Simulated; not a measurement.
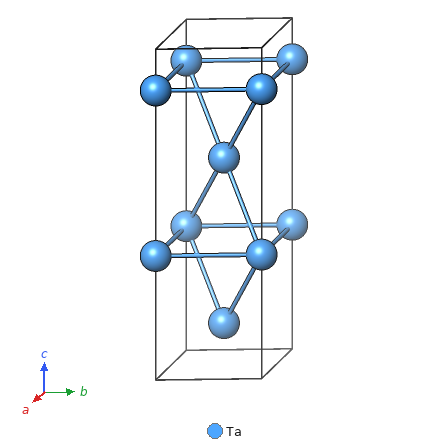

System: Ta, space group Im-3m (No. 229). The picture shows the cell.

Starting cell:
```xyz
4
Lattice="-1.6594 1.6594 -1.6594 -1.6594 -1.6594 1.6594 0.0000 6.6376 6.6376" Properties=species:S:1:pos:R:3 pbc="T T T"
Ta    0.0000    5.8079    5.8079
Ta   -1.6594    0.8297    0.8297
Ta    0.0000    2.4891    2.4891
Ta   -1.6594    4.1485    4.1485
```

Calculation: rigid opening of a crystal across a plane by lengthening cell vector c along the normal, one cut a cell, unrelaxed, by plane-wave density functional theory with PAW datasets, free energies less that of the undisturbed cell; scalar-relativistic. Level: PBE, no spin polarisation.

wave cutoff 420 eV; k mesh 22×22×7; occupations Gaussian; smearing width 0.15 eV; k shift (0, 0, 0) (mesh steps); start relaxed; height of the cut 0 (fraction of cell vector c).

Describe the result: the separation energy and traction against opening. The opening takes the values 0.0, 0.5, 1.0, 2.0, 3.0, 6.0 Å.

The energy levels off at about 4830 mJ/m², the work of separating the two rigid halves, or 2410 mJ/m² for each new face on average. The separation energy rises from 0.0 mJ/m² at opening 0.0 Å to 4829.4 mJ/m² at 6.0 Å. The traction goes from −0.14 GPa at opening 0.0 Å to 0.02 GPa at 6.0 Å, not monotonically, with a high of 27.13 GPa at 0.5 Å. The greatest sampled traction is 27.1 GPa.

| opening (Å) | separation energy (mJ/m²) | traction (GPa) |
| --- | --- | --- |
| 0.0 | 0.0 | −0.14 |
| 0.5 | 820.1 | 27.13 |
| 1.0 | 2234.0 | 26.66 |
| 2.0 | 4054.1 | 10.47 |
| 3.0 | 4655.3 | 2.88 |
| 6.0 | 4829.4 | 0.02 |

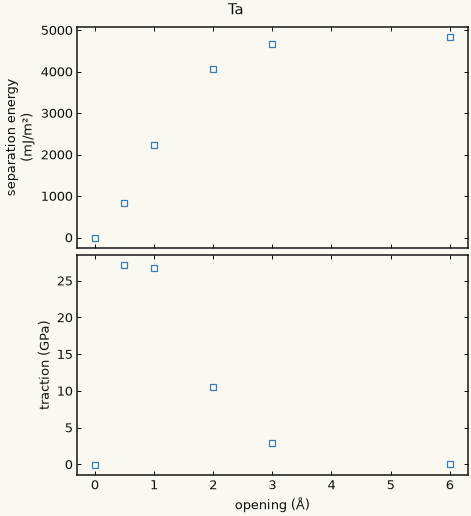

Cost: 6 of the runs behind this (PBE single point; inputs of 4 atoms) took 51 to 96 s of wall time each (median 65 s), on 2 threads of Intel Xeon at 2.5 GHz (Skylake/Cascade Lake). Launch command: `dft run input.yaml --threads 2 --pin off --max-ram 5120MiB --backend cpu --events-out ev --progress --plain --runs-dir out`. The hosts were shared, and the program was a development build.
